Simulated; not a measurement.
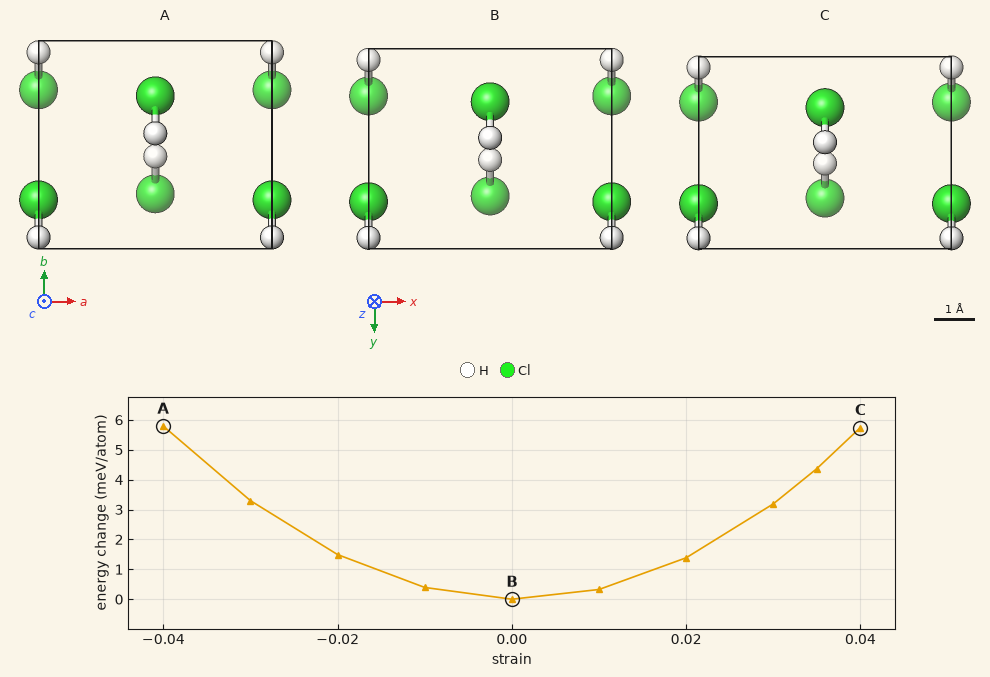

Crystalline HCl (Cmc2_1): the cell is strained along x and oppositely along y, with the atoms kept at their fractional coordinates. x, y and z are the Cartesian axes of the input. The lettered frames are marked on the plot. Style: ball-and-stick. Shown: the conventional cell (2 times the calculation's cell), along the c axis. Lengths and directions refer to the drawn axes.

All numbers below come from an electronic-structure code, DFT PBE+D3(BJ), scalar-relativistic, plane waves, PAW. Set-up: plane-wave cutoff 420 eV; k-point mesh 6 × 6 × 6; occupations gaussian; smearing width 0.05 eV; no spin polarisation. Energies (free energies at the smearing named) are counted from the relaxed crystal.

Q: Describe the profile.

A: Of the computed points the lowest is at the strain 0.00, 0.00 meV/atom. At the ends of the scan the energy is 5.79 meV/atom (−0.04) and 5.74 meV/atom (0.04). The curvature at zero strain, (1/V) d²E/dε², is about 60 GPa; it is C₁₁ + C₂₂ − 2C₁₂ with clamped ions. The distortion keeps the space group Cmc2_1. At the strain −0.04 the cell of the drawing goes a 6.079 → 5.836 Å, b 5.002 → 5.202 Å.

The computed points:

```
strain  energy change (meV/atom)
−0.040                      5.79
−0.030                      3.30
−0.020                      1.49
−0.010                      0.39
 0.000                      0.00
 0.010                      0.33
 0.020                      1.39
 0.030                      3.19
 0.035                      4.37
 0.040                      5.74
```

Run times: 9 of the runs behind this (PBE+D3(BJ) single point; inputs of 4 atoms) needed 5.1 to 5.2 s of wall time each (median 5.1 s), on one thread (processor not recorded). The program was a development build.
